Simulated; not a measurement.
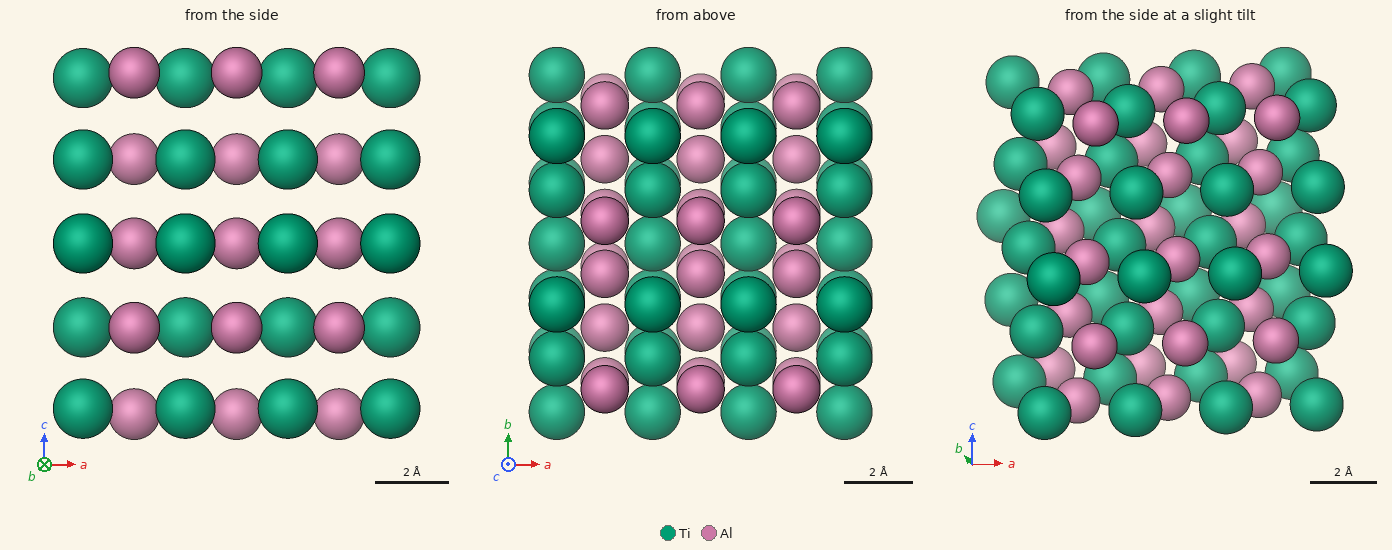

A spheres-only picture of a periodic slab, seen from the side, from above and from the side at a slight tilt. The surface normal points up in side views; the vacuum is left out. 3×2 cells are drawn in the plane, with atoms at the edges repeated.

The cell holds 5 Ti, 5 Al. The slab was cut from bulk TiAl (P4/mmm).

Give the termination of both faces.

The top face ends in Al and Ti, the bottom face in Al and Ti. The two faces are alike.

What is the slab's thickness, atom centre to atom centre?

About 9 Å from the lowest to the highest atom.

Write the layer sequence, upper face first.

Five planes: TiAl / TiAl / TiAl / TiAl / TiAl.

What is the orientation of the surface?

(1 0 1).

The numbers come from DFT PBE, scalar-relativistic, plane waves, PAW, using E_cut = 420 eV, k-point mesh 12×7×1, Gaussian smearing of 0.1 eV, no spin polarisation.

Work functions?

4.28 eV on both faces.

Starting structure: a structure based on an entry of the Crystallography Open Database, from which, or from its relaxed cell, a slab was cut. The atoms were relaxed in a fixed cell with DFT PBE, scalar-relativistic, plane waves, PAW.

Time and hardware: the PBE relaxation behind this (10 atoms in its input) took 8.3 min on one thread of Intel Xeon at 2.5 GHz (Skylake/Cascade Lake), with a peak memory of 0.71 GiB. Command: `dft run input.yaml --threads 1 --pin off --max-ram 2560MiB --backend cpu --events-out ev --progress --plain --runs-dir out`. The host was shared, and the program was a development build.
